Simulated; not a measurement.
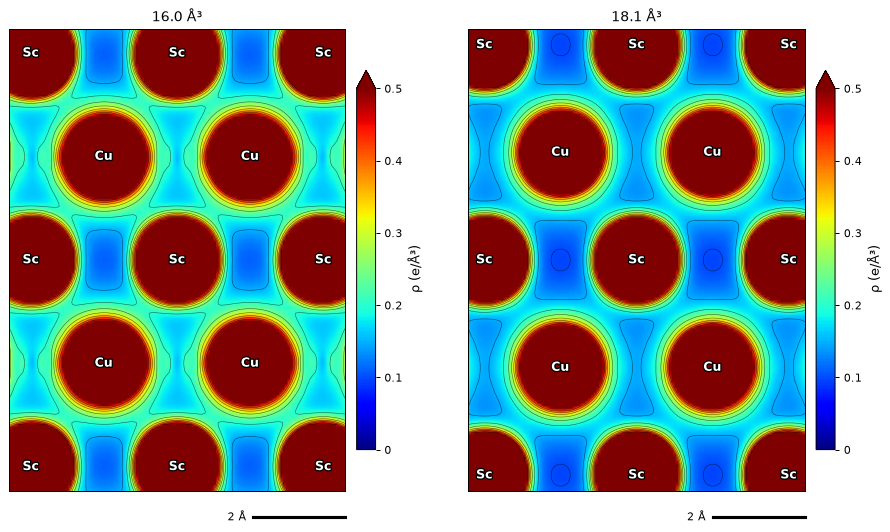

ScCu. The valence charge density (pseudo) of cells scaled evenly to different volumes (given per atom above each panel), on the (101) plane of each (indices in the axes of the cell below), at one length scale and on one colour scale.

Computed without spin polarisation.

All numbers below come from an electronic-structure code, DFT PBEsol, scalar-relativistic, plane waves, PAW.

Core electrons are frozen (PAW), and the valence fields are smoothed inside the atomic spheres.

The largest cell:

```cif
data_structure
_symmetry_space_group_name_H-M 'P 1'
_symmetry_Int_Tables_number 1
_cell_length_a 3.3057
_cell_length_b 3.3057
_cell_length_c 3.3057
_cell_angle_alpha 90.000
_cell_angle_beta 90.000
_cell_angle_gamma 90.000
_cell_volume 36.12
loop_
_atom_site_label
_atom_site_type_symbol
_atom_site_fract_x
_atom_site_fract_y
_atom_site_fract_z
_atom_site_occupancy
Sc1 Sc 0.50000 0.50000 0.50000 1
Cu1 Cu 0.00000 0.00000 0.00000 1
```

| volume (Å³/atom) | Sc–Cu contact in the plane (Å) | ρ at its midpoint (e/Å³) | pressure (GPa) | 
| --- | --- | --- | --- |
| 16.04 | 2.752 | 0.209 | 3.1 | 
| 17.54 | 2.835 | ? | ? | 
| 18.06 | 2.863 | 0.177 | −7.3 | 

### Estimate the missing row, and compare with the calculation.

Over the known rows ln ρ falls by 1.50 per Å of Sc–Cu distance (the line through the two), which gives 0.185 e/Å³ at 2.835 Å; the calculation gives 0.184 e/Å³. For the pressure, a straight line in volume between the neighbouring rows gives −4.6 GPa; the calculation gives −5.2, lower because pressure rises ever faster on compression.

Time and hardware: 3 timed runs behind this (PBEsol single point; inputs of 2 atoms) needed 7 to 7.5 s of wall time each, on one thread of Arm Neoverse V1. Launch command: `dft run input.yaml --threads 1 --pin off --max-ram 2560MiB --backend cpu --events-out ev --progress --plain --runs-dir out`. The hosts were shared, so the times are rough. The program was a development build.
